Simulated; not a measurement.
```yaml
crystal:
  lattice:
    - [0.00000, 4.24100, 4.24100]
    - [4.24100, 0.00000, 4.24100]
    - [4.24100, 4.24100, 0.00000]
  atoms:
    - { symbol: Mg, position: [0.99849, 0.99887, 0.00467] }
    - { symbol: O, position: [0.25576, 0.25613, 0.23284] }
    - { symbol: Mg, position: [0.99850, 0.99888, 0.49819] }
    - { symbol: O, position: [0.25577, 0.25613, 0.75547] }
    - { symbol: Mg, position: [0.00082, 0.50024, 0.99957] }
    - { symbol: O, position: [0.24910, 0.75081, 0.25014] }
    - { symbol: Mg, position: [0.99846, 0.50544, 0.49815] }
    - { symbol: O, position: [0.25574, 0.73356, 0.75545] }
    - { symbol: Mg, position: [0.49988, 0.00118, 0.99958] }
    - { symbol: O, position: [0.75044, 0.24948, 0.25014] }
    - { symbol: Mg, position: [0.50502, 0.99886, 0.49817] }
    - { symbol: O, position: [0.73316, 0.25612, 0.75546] }
    - { symbol: Mg, position: [0.49986, 0.50023, 0.99956] }
    - { symbol: O, position: [0.75045, 0.75081, 0.25014] }
    - { symbol: Mg, position: [0.49987, 0.50024, 0.50053] }
    - { symbol: O, position: [0.75045, 0.75081, 0.74880] }
    - { symbol: H, position: [0.12514, 0.12561, 0.62476] }
```

PAW files of the earlier set (soft_1); spin-polarised.

The calculation used DFT PBE-D3(BJ), scalar-relativistic, plane waves, PAW.

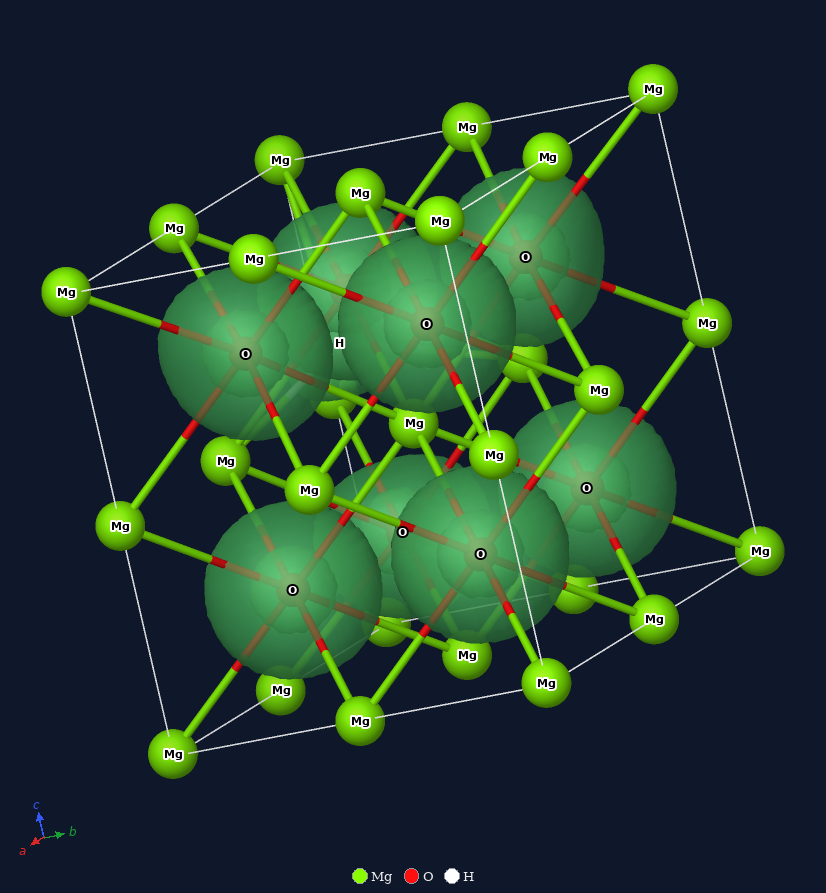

Mg8HO8 (cell with a defect). Isosurface of the ELF at 0.75 (green), seen slightly off an axis. Core shells and regions of very low density are left out. Sticks mark near contacts.

In a PAW calculation such maps are meaningful between the atoms, not at the nuclei.

**Identify the bonds, lone pairs and shells in this picture.**

At this value the surface marks out one region around a hydrogen nucleus and eight regions wrapped around O (the valence shell of each), counted in one cell of 17 atoms. Regions shared between cells count once.

Values along some short contacts:
Mg–H (1.86 Å): the ELF climbs to about 1 towards the hydrogen. Mg–O (2.07 Å): the ELF peaks at about 0.85 in the valence shell of O, 0.6 Å from its nucleus, and is about 0.35 at the midpoint.

Time and hardware: the PBE-D3(BJ) relaxation behind this (17 atoms in its input) needed 52 s on 4 threads of Arm Neoverse V1, with a peak memory of 0.78 GiB. Command: `dft run input.yaml --threads 4 --pin off --max-ram 10240MiB --backend cpu --events-out ev --progress --plain --runs-dir out`. The host was shared, so the time is rough. The program was a development build.
